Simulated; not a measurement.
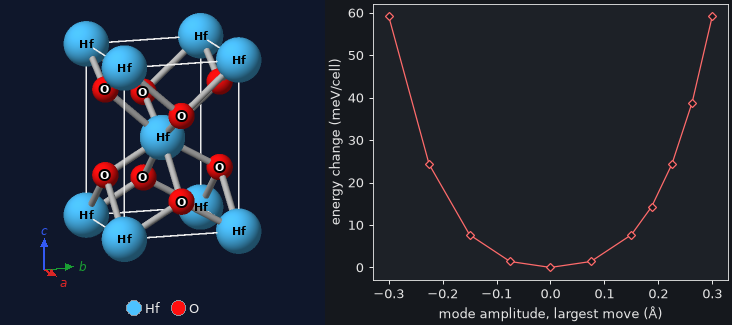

Plotted: energy change against mode amplitude for HfO₂, space group P4_2/nmc (No. 137). The cell is drawn beside the plot.

The given structure:
```
CELL_PARAMETERS angstrom
3.57682 0.00000 0.00000
0.00000 3.57682 0.00000
0.00000 0.00000 5.20267
ATOMIC_POSITIONS crystal
Hf 0.50000 0.50000 0.50000
Hf 0.00000 0.00000 0.00000
O 0.00000 0.50000 0.69616
O 0.50000 0.00000 0.80384
O 0.50000 0.00000 0.30384
O 0.00000 0.50000 0.19616
```

Displacement pattern for amplitude 1 (x, y, z for each atom, in the order of the cell):
```
atom     x      y     z
 Hf1  0.00  -0.09  0.00
 Hf2  0.00  -0.09  0.00
  O3  0.00   1.00  0.00
  O4  0.00   1.00  0.00
  O5  0.00   0.01  0.00
  O6  0.00   0.01  0.00
```

Computed with an electronic-structure code: a normal mode of the cell frozen into a crystal at growing amplitude, by plane-wave density functional theory with PAW datasets, free energies less that of the undisturbed cell, pressure positive in compression; scalar-relativistic. Level: r2SCAN, no spin polarisation.

- wave cutoff: 500 eV
- k mesh: 6×6×6
- occupations: Gaussian
- smearing width: 0.05 eV
- k shift: (0, 0, 0) (mesh steps)
- start: relaxed

The points at mode amplitude −0.225, −0.075, 0.15 and 0.3 follow from computed ones by symmetry.

From this curve and the settings, what does the calculation give for the force along the mode, pressure and gap on the k mesh at the same points?

The force along the mode falls from 0.63 eV/Å at mode amplitude −0.3000 Å to −0.63 eV/Å at 0.3000 Å, and changes sign near 0.000 Å. The pressure goes from 0.959 GPa at mode amplitude −0.3000 Å to 0.959 GPa at 0.3000 Å, not monotonically, with a low of −0.011 GPa at 0.0000 Å. The gap on the k mesh stays open and runs from 4.956 eV at mode amplitude −0.3000 Å to 4.956 eV at 0.3000 Å, with its largest value, 5.265 eV, at 0.0000 Å.

| mode amplitude, largest move (Å) | force along the mode (eV/Å) | pressure (GPa) | gap on the k mesh (eV) |
| --- | --- | --- | --- |
| −0.3000 | 0.63 | 0.959 | 4.956 |
| −0.2250 | 0.32 | 0.485 | 5.157 |
| −0.1500 | 0.14 | 0.193 | 5.257 |
| −0.0750 | 0.04 | 0.037 | 5.263 |
| 0.0000 | 0.00 | −0.011 | 5.265 |
| 0.0750 | −0.04 | 0.037 | 5.263 |
| 0.1500 | −0.14 | 0.193 | 5.257 |
| 0.1875 | −0.22 | 0.320 | 5.251 |
| 0.2250 | −0.32 | 0.485 | 5.157 |
| 0.2625 | −0.46 | 0.696 | 5.056 |
| 0.3000 | −0.63 | 0.959 | 4.956 |

Cost: 7 of the runs behind this (r2SCAN single point; inputs of 6 atoms) took 12 to 33 s of wall time each (median 27 s), on 2 threads of Intel Xeon Platinum 8259CL (Skylake/Cascade Lake). Launch command: `dft run input.yaml --threads 2 --pin off --max-ram 5120MiB --backend cpu --events-out ev --progress --plain --runs-dir out`. The hosts were shared, and the program was a development build.
